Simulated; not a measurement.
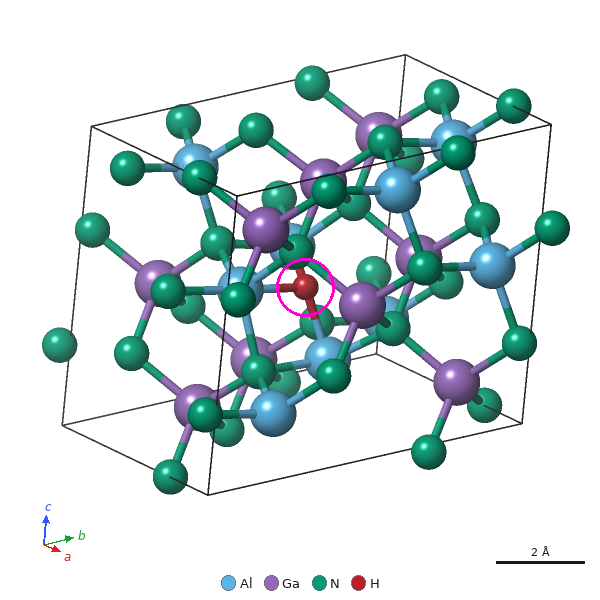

Figure: ball-and-stick view slightly off an axis. The supercell is drawn as a box. The host is AlGaN2, in a cell of 36 sites, and the cell carries a charge of -1. A ring marks the defect's site.

**What kind of defect was put in?**

An interstitial hydrogen atom. It is bonded to three Al in a trigonal pyramidal arrangement at about 1.8 Å.

The atoms were relaxed in the host's cell with the program, DFT PBE, scalar-relativistic, plane waves, PAW.

A run of the PBE relaxation behind this (37 atoms in its input) needed 61 s of wall time on 4 threads of Arm Neoverse V1, with a peak memory of 1.1 GiB. The machine was shared, so the time is rough. The program was a development build.
